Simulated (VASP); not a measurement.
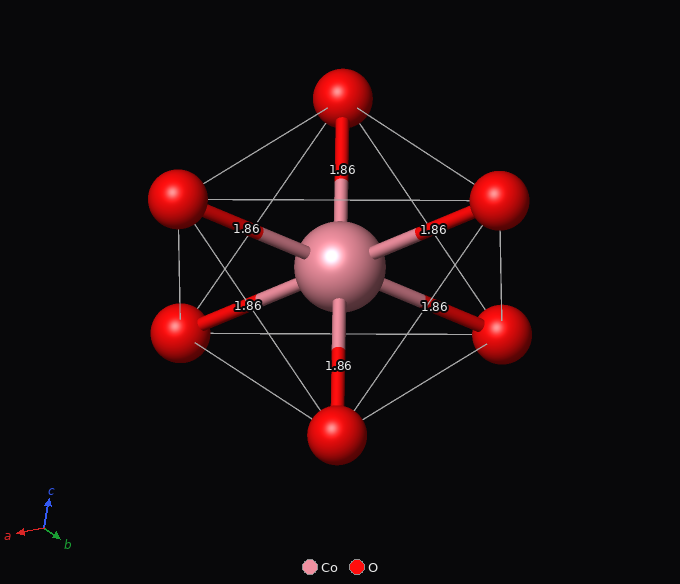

The CoO6 unit about Co in CoO2. Origin: a cell listed in the Materials Project, as set up for an electronic-structure calculation.

CoO2, space group C2/m (No. 12), a = 4.824 Å, b = 2.775 Å, c = 8.498 Å, α = 90.00°, β = 100.77°, γ = 90.00°

```tsv
site	Wyckoff	x	y	z
Co	2a	0.0000	0.0000	0.0000
O	4i	0.8701	0.5000	0.1121
```

Compute the usual distortion measures of this polyhedron.

It is closest to the octahedron.

```tsv
measure	value
mean bond length	1.858 Å
bond-length distortion index (Baur)	0.001
effective coordination number (Hoppe)	6.00
shape measure against the octahedron	0.76
shape measure against the trigonal prism	16.50
centre off the ligands' centroid by	0.00 Å
polyhedral volume	8.35 Å³
quadratic elongation	1.016
bond-angle variance	51.3 deg²
```

The PBE single point behind this (3 atoms in its input) needed 2.5 min of wall time on one MPI rank of Intel Xeon 6975P-C (Granite Rapids). The command was `mpirun -np 1 vasp_std > vasp.out`. The host was shared, so the time is rough.
